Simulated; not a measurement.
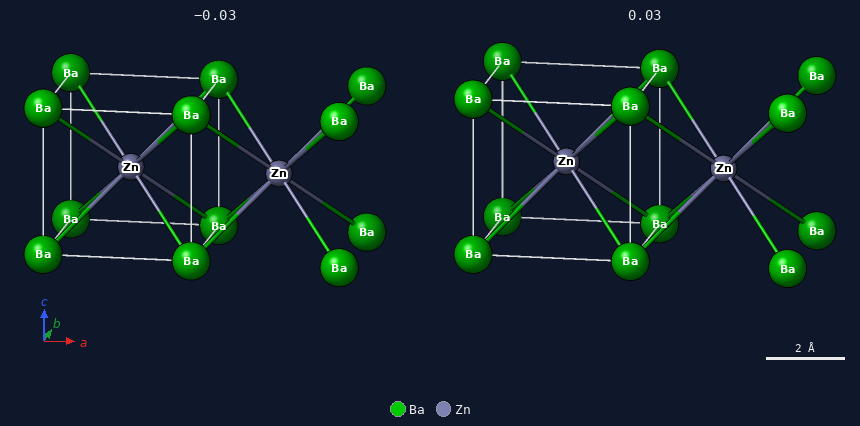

Crystalline BaZn (set up in Pm-3m), under equal strain along all axes (cell held, atoms fixed by symmetry), with energies (extrapolated to zero smearing) counted from the relaxed crystal, which is the row at zero. The picture shows the first and the last member. Style: ball-and-stick. Shown: the cell of the calculation, repeated 2 × 1 × 1 with one cell outlined, slightly off an axis.

Computed with an electronic-structure code: DFT PBEsol, scalar-relativistic, plane waves, PAW. (plane-wave cutoff 420 eV; k-point mesh 10 × 10 × 10; occupations gaussian; smearing width 0.1 eV; no spin polarisation)

```json
{"strain": "−0.03", "energy (meV/atom)": "21.28", "a (Å)": "3.871"}
{"strain": "−0.02", "energy (meV/atom)": "?", "a (Å)": "?"}
{"strain": "−0.01", "energy (meV/atom)": "2.14", "a (Å)": "3.951"}
{"strain": "0.0", "energy (meV/atom)": "0.00", "a (Å)": "3.991"}
{"strain": "0.01", "energy (meV/atom)": "2.23", "a (Å)": "4.031"}
{"strain": "0.02", "energy (meV/atom)": "8.43", "a (Å)": "4.071"}
{"strain": "0.03", "energy (meV/atom)": "18.22", "a (Å)": "4.110"}
```

Question: Fill in the missing row.

Answer: A parabola through three neighbouring rows (−0.03, −0.01, 0.0) gives, with Lagrange weights, (0.3333)(21.28) + (1.0000)(2.14) + (−0.3333)(0.00) = 9.23 meV/atom. The calculation gives 9.08 meV/atom (a = 3.911 Å). The estimate is 0.15 meV/atom too high. From the first member to the last: Ba–Zn 3.352 → 3.560 Å.

The whole series:

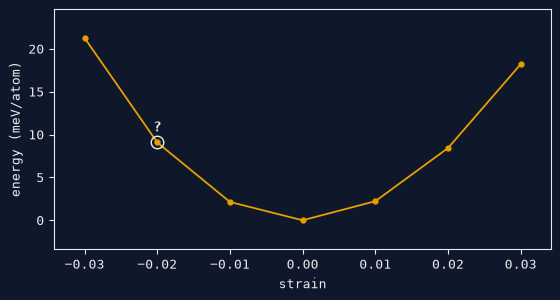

Time and hardware: 7 of the runs behind this (PBEsol single point; inputs of 2 atoms) took 3.4 to 4.7 s of wall time each (median 4.4 s), on one thread (processor not recorded). Launch command of the longest: `dft run input.yaml --threads 1 --pin off --max-ram 1331MiB --backend cpu --events-out ev --progress --plain --runs-dir out`. The program was a development build.
